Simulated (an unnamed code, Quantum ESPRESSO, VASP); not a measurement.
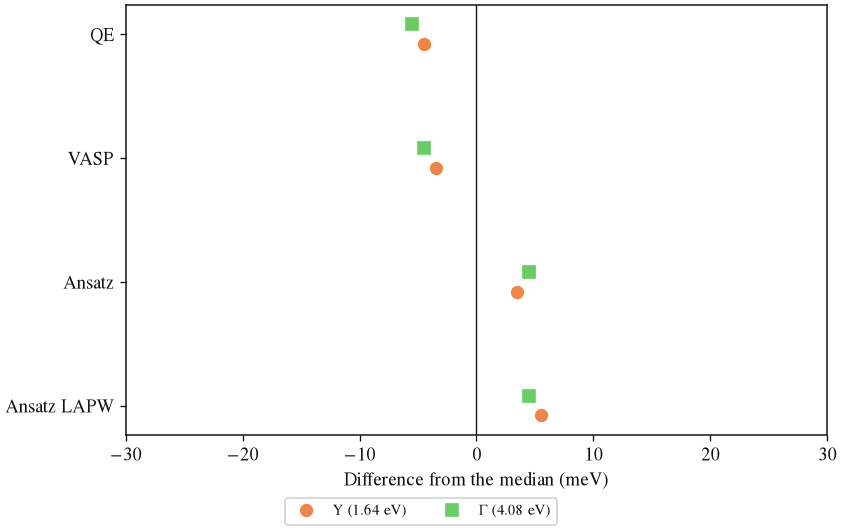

Direct gap at each named k point, for InSe, space group C2/m (No. 12), 4 atoms in the primitive cell, volume scaled by a factor 0.94; a = 6.05 Å, b = 6.05 Å, c = 4.97 Å, α = 108.68°, β = 108.68°, γ = 38.85°. Four runs by three programs used PBE (no spin polarisation, no spin-orbit coupling) on the same cell and 7×7×6 k mesh. The plot shows each result less the median of the plane-wave and all-electron runs, which the legend gives. In reduced coordinates of the cell that was run, Y is (0, 0, −0.5). The cell is at 5 GPa in the unnamed code. The smallest gap over all k points computed is less than these values: 1.25 eV in the unnamed code, from the valence top at a point off the named ones to the conduction bottom at Y.

What spread should one expect between these programs?

The plane-wave and all-electron programs (unnamed code, VASP, unnamed-code LAPW and Quantum ESPRESSO) agree within 11 meV at these points; their potentials differ as well, also in the shells treated as valence.

```
         program          kind  valence electrons  Y (eV)  Γ (eV)
    unnamed LAPW  all-electron                  –   1.645   4.082
         unnamed   plane waves                 58   1.643   4.082
            VASP   plane waves                 38   1.636   4.073
Quantum ESPRESSO   plane waves                 38   1.635   4.072
```

Settings. all-electron LAPW, Fermi-Dirac smearing of 0.05 eV (unnamed code). Unnamed-code PAW, 420 eV cutoff, Fermi-Dirac smearing of 0.05 eV (unnamed code). VASP PAW PBE potentials, release 64 (In_d, Se), 520 eV cutoff, Fermi-Dirac smearing of 0.05 eV (VASP 6.6.1). SSSP 1.3 efficiency PBE, 748 eV cutoff, Fermi-Dirac smearing of 0.05 eV (Quantum ESPRESSO).

Spin-orbit coupling is left out, which matters for In and Se. LDA, GGA and most meta-GGA functionals understate gaps. The cell comes from a database of computed structures, and whether it is the stable form of this composition wasn't checked.

Wall time of the runs with 4 atoms in the input: PBE single point in the unnamed code (2 runs), 6.4 to 26 s each on 2 threads. They ran on various Arm Neoverse and Intel Xeon processors. Each time covers all that its run computed. The hosts were shared, so the times are rough. The unnamed code was a development build. Quantum ESPRESSO was version 7.5.
